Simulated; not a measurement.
**Two runs on Ti3Al**

System: Ti3Al (P-6m2, 4 atoms in the cell).
Method of run 1: DFT PBE, scalar-relativistic, plane waves, PAW, PAW set soft_1, no spin polarisation.

The structure derives from a Materials Project entry. Text and figures count atoms from 1; the logs count them from 0 in places.

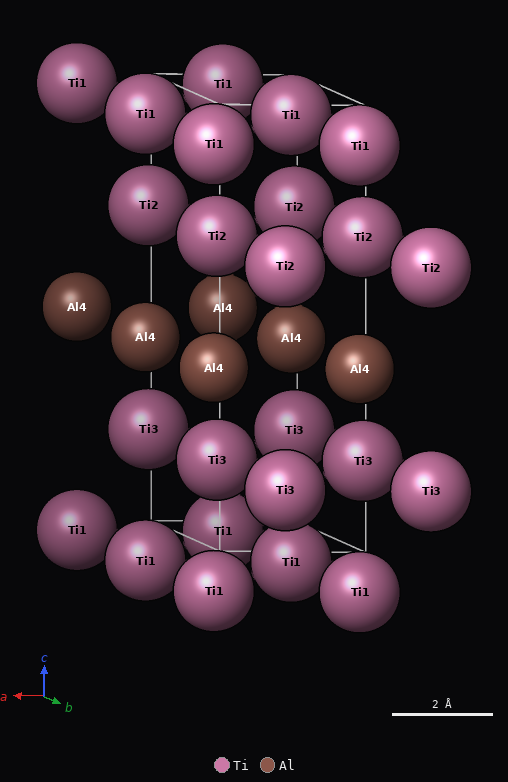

The structure (spheres-only view of the cell of the calculation, repeated 2 × 3 × 1, seen at an oblique angle; atoms are numbered from 1 in the order of the input). An atom can appear more than once, as a periodic image.

### Input, run 1
```yaml
crystal:
  lattice:
    - [2.9297375374, 0.0, 0.0]
    - [-1.4648687687, 2.5372271338, 0.0]
    - [0.0, 0.0, 9.2315308536]
  atoms:
    - { symbol: Ti, position: [0.6666666667, 0.3333333333, 0.0] }
    - { symbol: Ti, position: [0.3333333333, 0.6666666667, 0.7504575668] }
    - { symbol: Ti, position: [0.3333333333, 0.6666666667, 0.2495424332] }
    - { symbol: Al, position: [0.6666666667, 0.3333333333, 0.5] }
basis:
  ecutwfc: 520.0
kpoints:
  mp_grid: { grid: [18, 18, 6] }
hamiltonian:
  xc: pbe
  pseudopotentials: { kind: paw, paw: { folder: soft_1 } }
scf:
  occupations: { method: gaussian, width: 0.15 }
  lower_state_search: "off"
output:
  forces: true
  stress: true
  eigenvalues: true
```

Launched with:
```bash
dft run input.yaml --threads 4 --pin off --max-ram 8192MiB --backend cpu --events-out ev --progress --plain --runs-dir out
```

Hardware: 4 threads of Intel Xeon @ 2.50GHz (Skylake/Cascade Lake), 12 GiB of memory available, shared host.

### Output, shortened to warnings, some set-up lines, iterations and results (run 1)
```
Basis set: ecut = 520 eV, 1907 PW (Γ), exchange–correlation on 48×48×144 points (8 copies of the dense FFT grid, shifted against one another)
Symmetry: 12 space group operations
k-points: 148 of 1944 (time reversal used)
Initial density: superposition of atomic densities (chi_scale 0.1, normalization cell, long waves kept (reshape's long-wave potential 0.04 eV rms))
[...]
SCF iter   1: F=—  HF=-8037.923381 eV  |F-HF|=—  |Δ(HF+E_count)|=         —  Δρ=5.17e-2  dr2=5.35e0  ethr=3.10e-3  ⟨swp⟩=4.7  Hψ=12875  notcnv=0
SCF iter   2: F=—  HF=-8037.338476 eV  |F-HF|=—  |Δ(HF+E_count)|=   5.85e-1  Δρ=2.52e-2  dr2=1.85e0  ethr=3.10e-3  ⟨swp⟩=2.1  Hψ=6258  notcnv=0  defer=6
SCF iter   3: F=—  HF=-8037.071929 eV  |F-HF|=—  |Δ(HF+E_count)|=   2.67e-1  Δρ=5.79e-3  dr2=1.19e-1  ethr=3.10e-3  ⟨swp⟩=2.0  Hψ=5019  notcnv=0  defer=6
SCF iter   4: F=—  HF=-8037.052809 eV  |F-HF|=—  |Δ(HF+E_count)|=   1.91e-2  Δρ=1.28e-3  dr2=3.19e-3  ethr=3.05e-4  ⟨swp⟩=1.6  Hψ=5044  notcnv=0  defer=6
SCF iter   5: F=—  HF=-8037.052544 eV  |F-HF|=—  |Δ(HF+E_count)|=   2.65e-4  Δρ=3.86e-4  dr2=2.23e-4  ethr=8.18e-6  ⟨swp⟩=2.0  Hψ=4613  notcnv=0  defer=6
SCF iter   6: F=—  HF=-8037.052517 eV  |F-HF|=—  |Δ(HF+E_count)|=   2.76e-5  Δρ=9.32e-5  dr2=9.95e-6  ethr=5.72e-7  ⟨swp⟩=1.6  Hψ=3921  notcnv=0  defer=6
SCF iter   7: F=—  HF=-8037.052501 eV  |F-HF|=—  |Δ(HF+E_count)|=   1.59e-5  Δρ=1.79e-5  dr2=2.43e-7  ethr=2.55e-8  ⟨swp⟩=2.2  Hψ=4559  notcnv=0  defer=6
SCF iter   8: F=-8037.052501 eV  HF=-8037.052501 eV  |F-HF|=2.18e-8  |Δ(HF+E_count)|=   4.27e-8  Δρ=4.24e-6  dr2=2.59e-8  ethr=2.56e-10  ⟨swp⟩=5.3  Hψ=14003  notcnv=0
SCF 1 converged in 8 iterations: F = -8037.052501 eV  dr2 = 2.59e-8
SCF converged after 8 iterations
Free energy (F): -8037.052501 eV
Harris-Foulkes:  -8037.052501 eV  (|F-HF|=2.18e-8)
Internal energy: -8037.009490 eV  (E = F + TS)
E sigma→0 (E₀):  -8037.030995 eV
Entropy (-TS):   -0.043011 eV (-10.753 meV/atom)
Fermi energy:    11.705811 eV
--- Per-component energies (eV) ---
  E_band       = -504.854503
  E_kinetic    = 864.385469
  E_local      = -3697.876517  (includes V_loc(G=0)·N_el)
  E_nonlocal   = 191.406491
  E_hartree    = 1563.544583
  E_xc         = -386.028853
  E_vxc        = -465.340537  (∫ρ·V_xc dr)
  E_paw        = -3595.635040  (= ΣΔE_a)
  E_vpaw       = -524.515554  (= ΣTr[D̂ρ^β])
  E_aug_tail   = -0.000088  (compensation charges beyond the density's cutoff)
  E_ewald      = -2976.805534
  E_smearing   = -0.043011  (= −TS)
  E_closure    = -0.000000  (closes the sum)
  Σ components = -8037.052501   (vs F -8037.052501, Δ=0.00e0)
--- Forces (eV/Å), atoms counted from 1 ---
  atom   1  Ti     0.00000000     0.00000000     0.00000000
  atom   2  Ti    -0.00000000    -0.00000000    -0.00508245
  atom   3  Ti    -0.00000000    -0.00000000     0.00508245
  atom   4  Al    -0.00000000    -0.00000000     0.00000000
  max |Σ_I F_I| component: 5.78e-17 eV/Å
--- Stress (GPa, compression-positive) ---
        0.007437       0.000000       0.000000
        0.000000       0.007437       0.000000
        0.000000       0.000000       0.043418
  P = ⅓ Tr σ = 0.0194 GPa (0.194 kbar)
```

The input of run 2 differs as follows (lines with − go, lines with + come):
```diff
-    - [2.9297375374, 0.0, 0.0]
-    - [-1.4648687687, 2.5372271338, 0.0]
-    - [0.0, 0.0, 9.2315308536]
+    - [3.0150943746, 0.0, 0.0]
+    - [-1.5075471873, 2.6111483232, 0.0]
+    - [0.0, 0.0, 9.5004881462]
```

What does this change do to the results?

With the same functional and potentials, run 2 lies 41.2 meV per atom higher. The pressure goes from 0.02 to −8.00 GPa. The largest force goes from 0.005 to 0.049 eV/Å. The volume per atom goes from 17.16 to 18.70 Å³. The cell is scaled evenly with the atoms at fixed fractional positions, so −ΔP/Δ ln V estimates the bulk modulus midway between the two volumes: about 93 GPa. The number of SCF iterations is the same. The plane waves at Γ go from 1907 to 2015.

### Output, shortened to warnings, some set-up lines, iterations and results (run 2)
```
Basis set: ecut = 520 eV, 2015 PW (Γ), exchange–correlation on 48×48×144 points (8 copies of the dense FFT grid, shifted against one another)
Symmetry: 12 space group operations
k-points: 148 of 1944 (time reversal used)
Initial density: superposition of atomic densities (chi_scale 0.1, normalization cell, long waves kept (reshape's long-wave potential 0.05 eV rms))
[...]
SCF iter   1: F=—  HF=-8037.747226 eV  |F-HF|=—  |Δ(HF+E_count)|=         —  Δρ=5.03e-2  dr2=5.13e0  ethr=3.10e-3  ⟨swp⟩=4.5  Hψ=12855  notcnv=0
SCF iter   2: F=—  HF=-8037.157588 eV  |F-HF|=—  |Δ(HF+E_count)|=   5.90e-1  Δρ=2.35e-2  dr2=1.73e0  ethr=3.10e-3  ⟨swp⟩=2.1  Hψ=6249  notcnv=0  defer=6
SCF iter   3: F=—  HF=-8036.908873 eV  |F-HF|=—  |Δ(HF+E_count)|=   2.49e-1  Δρ=5.93e-3  dr2=1.39e-1  ethr=3.10e-3  ⟨swp⟩=2.0  Hψ=4971  notcnv=0  defer=6
SCF iter   4: F=—  HF=-8036.887665 eV  |F-HF|=—  |Δ(HF+E_count)|=   2.12e-2  Δρ=1.19e-3  dr2=3.42e-3  ethr=3.57e-4  ⟨swp⟩=1.5  Hψ=4912  notcnv=0  defer=1
SCF iter   5: F=—  HF=-8036.887691 eV  |F-HF|=—  |Δ(HF+E_count)|=   2.60e-5  Δρ=3.54e-4  dr2=3.66e-4  ethr=8.78e-6  ⟨swp⟩=2.0  Hψ=4644  notcnv=0  defer=1
SCF iter   6: F=—  HF=-8036.887661 eV  |F-HF|=—  |Δ(HF+E_count)|=   3.03e-5  Δρ=1.02e-4  dr2=1.97e-5  ethr=9.38e-7  ⟨swp⟩=1.4  Hψ=3649  notcnv=0  defer=1
SCF iter   7: F=—  HF=-8036.887601 eV  |F-HF|=—  |Δ(HF+E_count)|=   6.01e-5  Δρ=2.23e-5  dr2=5.33e-7  ethr=5.06e-8  ⟨swp⟩=2.0  Hψ=4183  notcnv=0  defer=1
SCF iter   8: F=-8036.887601 eV  HF=-8036.887601 eV  |F-HF|=3.06e-8  |Δ(HF+E_count)|=   5.24e-8  Δρ=4.70e-6  dr2=3.81e-8  ethr=2.56e-10  ⟨swp⟩=5.5  Hψ=14689  notcnv=0
SCF 1 converged in 8 iterations: F = -8036.887601 eV  dr2 = 3.81e-8
SCF converged after 8 iterations
Free energy (F): -8036.887601 eV
Harris-Foulkes:  -8036.887601 eV  (|F-HF|=3.06e-8)
Internal energy: -8036.840381 eV  (E = F + TS)
E sigma→0 (E₀):  -8036.863991 eV
Entropy (-TS):   -0.047220 eV (-11.805 meV/atom)
Fermi energy:    10.545608 eV
--- Per-component energies (eV) ---
  E_band       = -553.383692
  E_kinetic    = 856.764806
  E_local      = -3811.128803  (includes V_loc(G=0)·N_el)
  E_nonlocal   = 190.310928
  E_hartree    = 1597.292668
  E_xc         = -383.202014
  E_vxc        = -461.534900  (∫ρ·V_xc dr)
  E_paw        = -3594.345233  (= ΣΔE_a)
  E_vpaw       = -522.377679  (= ΣTr[D̂ρ^β])
  E_aug_tail   = -0.000084  (compensation charges beyond the density's cutoff)
  E_ewald      = -2892.532648
  E_smearing   = -0.047220  (= −TS)
  E_closure    = -0.000000  (closes the sum)
  Σ components = -8036.887601   (vs F -8036.887601, Δ=0.00e0)
--- Forces (eV/Å), atoms counted from 1 ---
  atom   1  Ti     0.00000000     0.00000000     0.00000000
  atom   2  Ti    -0.00000000    -0.00000000     0.04915534
  atom   3  Ti    -0.00000000    -0.00000000    -0.04915534
  atom   4  Al     0.00000000    -0.00000000     0.00000000
  max |Σ_I F_I| component: 6.94e-17 eV/Å
--- Stress (GPa, compression-positive) ---
       -7.777290      -0.000000       0.000000
        0.000000      -7.777290       0.000000
        0.000000       0.000000      -8.452054
  P = ⅓ Tr σ = -8.0022 GPa (-80.022 kbar)
```

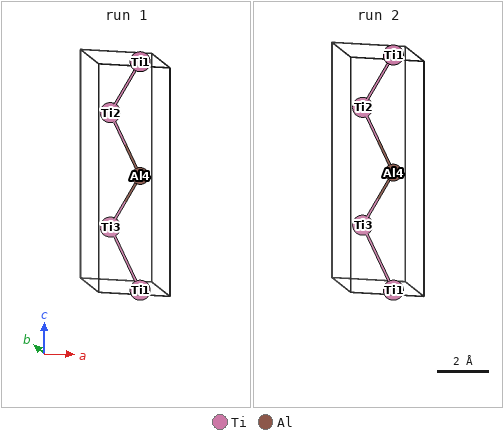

The two input geometries at one scale (ball-and-stick view of the cell of the calculation, seen slightly off an axis). No atom moves by more than 0.005 Å relative to the cell. The drawn cell changes as follows: a = b 2.930 → 3.015 Å (+2.9 %), c 9.232 → 9.500 Å (+2.9 %); the volume changes by +9.0 %. Among the contacts that change: Ti1–Ti1 2.930 → 3.015 Å, Al4–Al4 2.930 → 3.015 Å, Ti2–Al4 2.865 → 2.948 Å, Ti1–Ti2 2.858 → 2.941 Å.

### The two runs side by side

```tsv
quantity	run 1	run 2
outcome	converged	converged
free energy per atom (eV)	−2009.2631	−2009.2219
energy per atom, smearing taken to zero (eV)	−2009.2577	−2009.2160
gap on the mesh (eV)	0.00	0.00
pressure (GPa)	0.02	−8.00
volume per atom (Å³)	17.16	18.70
largest force (eV/Å)	0.005	0.049
SCF iterations	8	8
irreducible k-points	148	148
plane waves at Γ	1907	2015
wall time (shared host)	12 s	13 s
```

For run 2: The cell is under a tension of 8.0 GPa at this level, so it is not at its volume of zero pressure.
